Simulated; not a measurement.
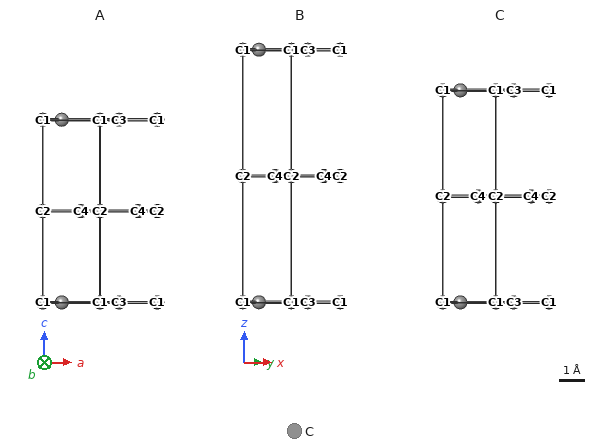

A crystal of C (P6_3/mmc): the ratio of the cell's length along z to its lengths across, counted as 1 for the reference, is changed at fixed volume (a c/a path), with the atoms kept at their fractional coordinates. x, y and z are the Cartesian axes of the input. The picture is a ball-and-stick view of the cell of the calculation, repeated 2 × 2 × 1 with one cell outlined, seen along the b axis.

Theory: DFT PBE, scalar-relativistic, plane waves, PAW. Settings: plane-wave cutoff 420 eV; k-point mesh 24 × 24 × 6; occupations gaussian; smearing width 0.15 eV; no spin polarisation. Energies (free energies at the smearing named) are counted from the relaxed crystal.

**Rank the frames from lowest to highest energy.**

Lowest first: C (the relative ratio 1.00, 0 meV/atom), A (the relative ratio 0.80, 340 meV/atom), B (the relative ratio 1.30, 597 meV/atom). Over the whole scan: the lowest computed point lies at the relative ratio 1.00 (0 meV/atom). The end points stand at 340 meV/atom (0.80) and 597 meV/atom (1.30). The distortion keeps the space group P6_3/mmc. At the relative ratio 1.30 the cell of the drawing goes a 2.467 → 2.260 Å, b 2.467 → 2.260 Å, c 8.513 → 10.140 Å.

Limits of the set-up: layers or molecules are held without a dispersion correction, so any spacing between them is unreliable.

Run times: 9 of the runs behind this (PBE single point; inputs of 4 atoms) took 6.3 to 9.7 s of wall time each (median 6.8 s), on one thread of Intel Xeon Platinum 8175M (Skylake/Cascade Lake). Launch command: `dft run input.yaml --threads 1 --pin off --max-ram 2560MiB --backend cpu --events-out ev --progress --plain --runs-dir out`. The hosts were shared with other jobs. The program was a development build.
